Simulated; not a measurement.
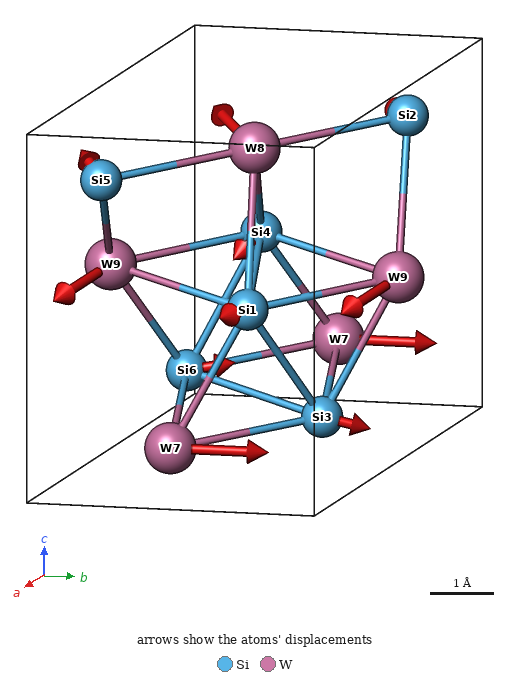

The lowest optical mode of crystalline Si$_{2}$W, space group P6₂22 (No. 180), at the zone centre. The red arrows give the relative displacements of the atoms. The picture is a ball-and-stick view of the cell of the calculation, seen from a free direction.

Computed with DFT PBE, scalar-relativistic, plane waves, PAW.

The input:
```yaml
crystal:
  lattice:
    - [4.6141329408, 2.9e-09, 0.0]
    - [-2.3070664729, 3.9959563417, 0.0]
    - [0.0, 0.0, 6.6460051788]
  atoms:
    - { symbol: Si, position: [0.8363448349, 0.6726896697, 0.5] }
    - { symbol: Si, position: [0.1636551651, 0.8363448349, 0.8333333333] }
    - { symbol: Si, position: [0.6726896697, 0.8363448349, 0.1666666667] }
    - { symbol: Si, position: [0.1636551651, 0.3273103303, 0.5] }
    - { symbol: Si, position: [0.8363448349, 0.1636551651, 0.8333333333] }
    - { symbol: Si, position: [0.3273103303, 0.1636551651, 0.1666666667] }
    - { symbol: W, position: [0.0, 0.5, 0.1666666667] }
    - { symbol: W, position: [0.5, 0.5, 0.8333333333] }
    - { symbol: W, position: [0.5, 0.0, 0.5] }
basis:
  ecutwfc: 420
kpoints:
  mp_grid: { grid: [12, 12, 6] }
hamiltonian:
  xc: pbe
scf:
  occupations: { method: gaussian, width: 0.1 }
output:
  eigenvalues: true
phonons:
  method: dfpt
  eigenvectors: true
```

Launched with:
```bash
dft run input.yaml --threads 1 --pin off --max-ram 2560MiB --backend cpu --events-out ev --progress --plain --runs-dir out
```

Frequencies are those without the non-analytic (LO–TO) term.

Q: Is this crystal at a minimum with respect to the drawn distortion?

A: Yes: this softest mode has a real frequency, and so have all others here. That speaks for this wave vector alone: the rest of the zone isn't judged here. This is the B₁ mode at 151 cm⁻¹, the lowest optical level, silent by symmetry (neither infrared- nor Raman-active). Atoms of one kind move against one another, with no net shift of any sublattice; the kinetic energy is shared as W 95 %, Si 5 %.

The PBE phonon run behind this took 17 min on one thread of AMD EPYC 9R45 (Zen 5), with a peak memory of 2.4 GiB. The host was shared with other jobs. The program was a development build.
